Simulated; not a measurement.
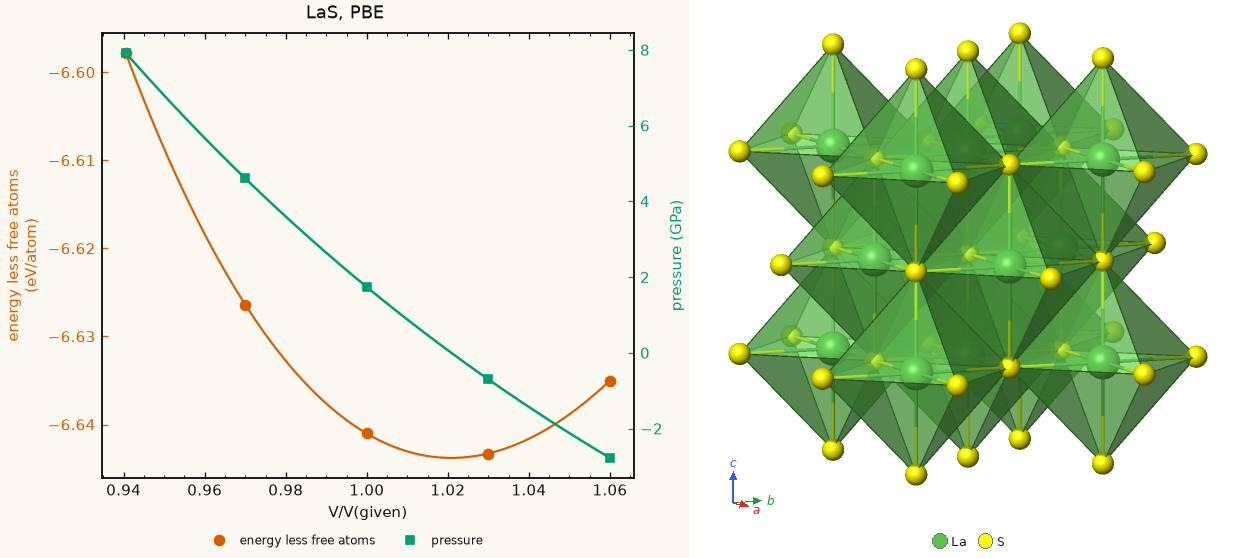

The figure shows the energy less free atoms and pressure against V/V(given) for LaS, space group Fm-3m (No. 225). The conventional cell is drawn beside the plot.

Starting cell:
```cif
data_structure
_symmetry_space_group_name_H-M 'P 1'
_symmetry_Int_Tables_number 1
_cell_length_a 4.1309
_cell_length_b 4.1309
_cell_length_c 4.1309
_cell_angle_alpha 60.000
_cell_angle_beta 60.000
_cell_angle_gamma 60.000
_cell_volume 49.85
loop_
_atom_site_label
_atom_site_type_symbol
_atom_site_fract_x
_atom_site_fract_y
_atom_site_fract_z
_atom_site_occupancy
La1 La 0.00000 0.00000 0.00000 1
S1 S 0.50000 0.50000 0.50000 1
```

Computed with an electronic-structure code: periodic Kohn-Sham DFT of a crystal at fixed atoms, scaled to the stated factor times the given cell; pressure positive in compression, energy less spherical unpolarised free atoms. Level: PBE.

```json
{"setting": "method", "value": "all-electron LAPW"}
{"setting": "relativity", "value": "scalar"}
{"setting": "k mesh", "value": "9×9×9"}
{"setting": "occupations", "value": "Fermi–Dirac"}
{"setting": "smearing width", "value": "0.01 eV"}
{"setting": "basis error target", "value": "0.5 (meV/atom)"}
{"setting": "nucleus", "value": "Gaussian"}
```

V(given) is 24.92 Å³/atom.

What equilibrium volume and bulk modulus follow from the curve?

Answer. A third-order Birch–Murnaghan fit gives V0 = 25.44 Å³/atom, B0 = 80.5 GPa and B′ = 4.5.

Read off the course of the pressure.

Answer. It falls from 7.9 GPa at V/V(given) 0.941 to −2.8 GPa at 1.060, and changes sign near 1.021.

Note: no spin-orbit coupling on heavy atoms.

The computed values:

```csv
V/V(given),energy less free atoms (eV/atom),pressure (GPa)
0.941,-6.5978,7.9
0.970,-6.6264,4.6
1.000,-6.6410,1.7
1.030,-6.6433,-0.7
1.060,-6.6350,-2.8
```

Run times: 5 timed runs behind this (inputs of 2 atoms) needed 3.9 to 7.8 s of wall time each (median 3.9 s), on one thread (processor not recorded). The program was a development build.
